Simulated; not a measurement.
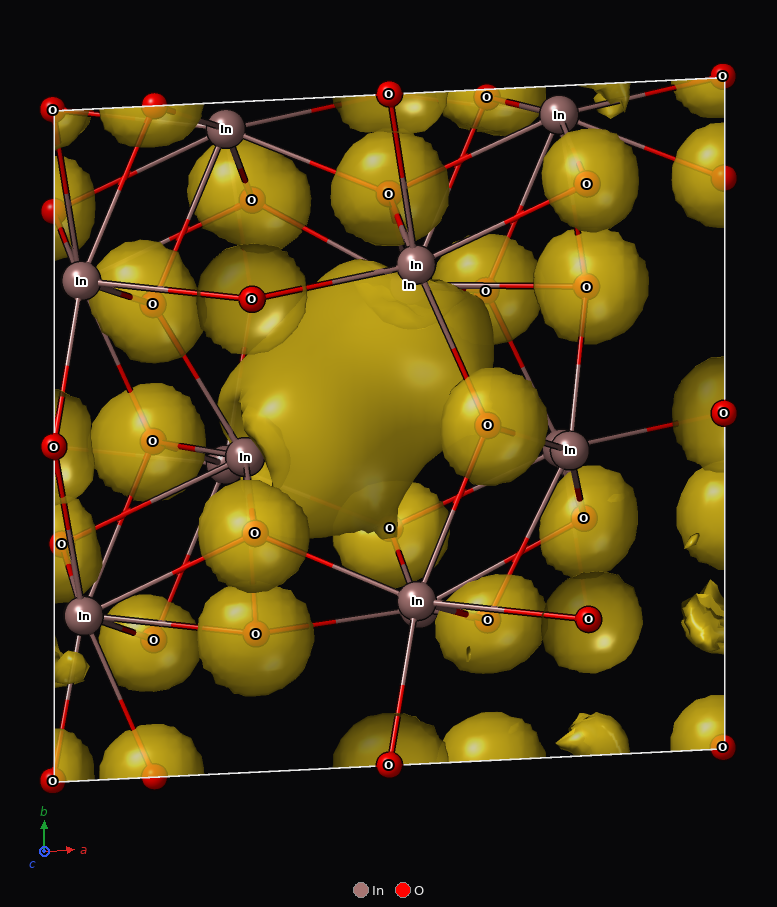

Figure 1: An oxygen vacancy in In2O3 (40-site supercell, relaxed). Density of the Kohn–Sham states between +0.62 and +1.23 eV from the Fermi level (set midway between the highest filled and lowest empty level), scaled to one electron: yellow surface at 0.004 1/Å³, in the supercell (defect at the centre) seen along the c axis.

Host space group R-3c; k mesh 3×3×3, Gaussian smearing of 0.05 eV; spin-polarised. Periodic copies of the defect are only 8.0 Å apart, so its states may overlap. The defect started at one place with small seeded moments; other sites and spin states weren't tried.

These are results of an electronic-structure code, DFT PBE, scalar-relativistic, plane waves, PAW, not measurements.

Core electrons are frozen (PAW), so the fields are smoothed inside the atomic spheres.

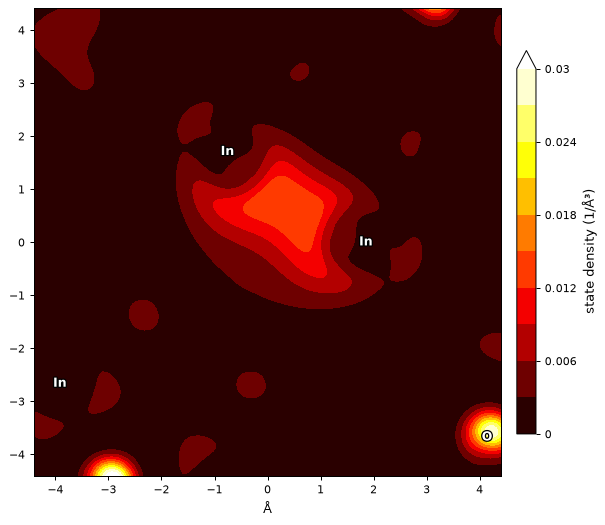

Also shown: a map on a plane through the defect site (centre) and two of its neighbours; periodic copies of the defect may show near the edges.

**Is this a localised defect state, and where does it sit?**

The summed density of these states is spread over much of the cell: about 20 % lies on the four atoms within 2.4 Å of the site, out of 39.
- Shares are sums over atomic cells sized by the Bader volumes.
- Projected on a minimal set of atomic orbitals, a measure other than the cells, its character is In 5s (35 %), O 2p (25 %) and In 5p (20 %).
- The window holds 1.4 one-electron states a cell.
- The perfect supercell's gap on this k mesh is 1.3 eV (semilocal functionals narrow gaps, and a coarse mesh can miss the band edges).

Time and hardware: 4 timed runs behind this (inputs of 39 to 40 atoms) needed 8.9 s to 11 min of wall time each, on 4 threads of AMD EPYC 7R43 (Zen 3). Launch command: `dft run input.yaml --threads 4 --pin off --max-ram 10240MiB --backend cpu --events-out ev --progress --plain --runs-dir out`. The hosts were shared, so the times are rough. The program was a development build.
